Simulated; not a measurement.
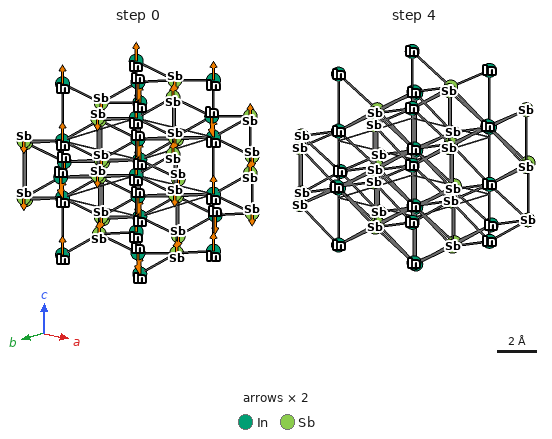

The structure of solid InSb (set up in Pmmn) before (left) and after (right) a relaxation, at one scale. The orange arrows give the displacements, 2 times their true length.

Style: ball-and-stick. Shown: the cell of the calculation, from a free direction.

All numbers below come from DFT, PBE, plane-wave PAW, default files, scalar-relativistic. Settings: plane-wave cutoff 420 eV; k-point mesh 9 × 8 × 15; occupations fermi dirac; smearing width 0.05 eV; no spin polarisation; atoms relaxed in a fixed cell; force threshold 0.02 eV/Å; at most 60 steps.

> What changed between the two?

The energy falls by 144 meV per atom in 4 geometry steps. Largest force component: 0.75 eV/Å at the start, 0.012 eV/Å at the end. The largest moves, 0.53 Å, are those of In atoms. By element the largest moves are In 0.53 Å, Sb 0.37 Å. The cell doesn't change. Among the contacts that change: In–Sb 3.703 → 3.152 Å, In–Sb 2.726 → 3.023 Å, In–Sb 2.900 → 2.877 Å. Among the angles between lasting bonds that change: Sb–In–Sb 158.6° → 124.8°, In–Sb–In 158.6° → 124.8°, In–Sb–Sb 79.3° → 62.4°. The space group stays Pmmn (No. 59). Cost: 2.3 min on 1 thread of Intel(R) Xeon(R) Platinum 8259CL CPU @ 2.50GHz (Skylake/Cascade Lake), on a shared host, peak memory 0.9 GiB.
